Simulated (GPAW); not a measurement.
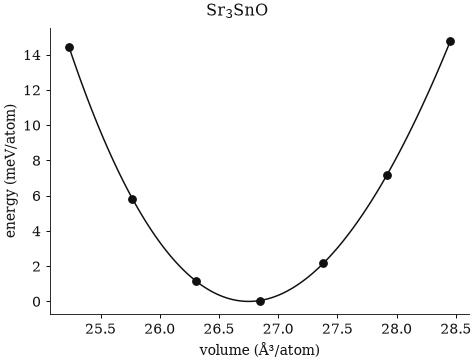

Plotted: energy against volume for Sr₃SnO, space group Pm-3m (No. 221).

The given structure:
```cif
data_structure
_symmetry_space_group_name_H-M 'P 1'
_symmetry_Int_Tables_number 1
_cell_length_a 5.1200
_cell_length_b 5.1200
_cell_length_c 5.1200
_cell_angle_alpha 90.000
_cell_angle_beta 90.000
_cell_angle_gamma 90.000
_cell_volume 134.22
loop_
_atom_site_label
_atom_site_type_symbol
_atom_site_fract_x
_atom_site_fract_y
_atom_site_fract_z
_atom_site_occupancy
Sn1 Sn 0.00000 0.00000 0.00000 1
Sr1 Sr 0.50000 0.50000 0.00000 1
Sr2 Sr 0.00000 0.50000 0.50000 1
Sr3 Sr 0.50000 0.00000 0.50000 1
O1 O 0.50000 0.50000 0.50000 1
```

Computed with GPAW 26.7.0: PAW DFT in plane waves, on a grid or in atomic orbitals, no spin polarisation; energies at scaled volumes of the given cell, shape and fractions fixed, counted from the fit's minimum, third-order Birch-Murnaghan fit. Level: vdW-DF-cx.

- k mesh: 4×4×4
- occupations: Fermi–Dirac
- smearing width: 0.05 eV
- potentials: GPAW PAW data sets (gpaw data 1.2.1)
- wave cutoff: 800 eV
- program settings: basis pw

This calculation gives: equilibrium volume 26.75 Å³/atom and bulk modulus 48.6 GPa.

Now the level changes from vdW-DF-cx to PBE. The second calculation uses k mesh 4×4×4. How do these quantities change?

The equilibrium volume rises from 26.75 to 27.81 Å³/atom (+4.0 %) and the bulk modulus falls from 48.6 to 44.0 GPa (−9.5 %).

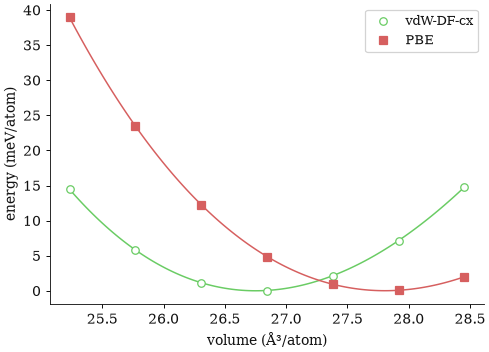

The two results together.

V0 and the bulk modulus come from third-order Birch–Murnaghan fits.

Wall-clock times with 5 atoms in the input: PBE equation of state, 5.2 min on one thread of Intel Xeon Platinum 8488C (Sapphire Rapids); vdW-DF-cx equation of state, 5.8 min on one thread of Arm Neoverse V2. Each time covers all that its run computed. The hosts were shared with other jobs.
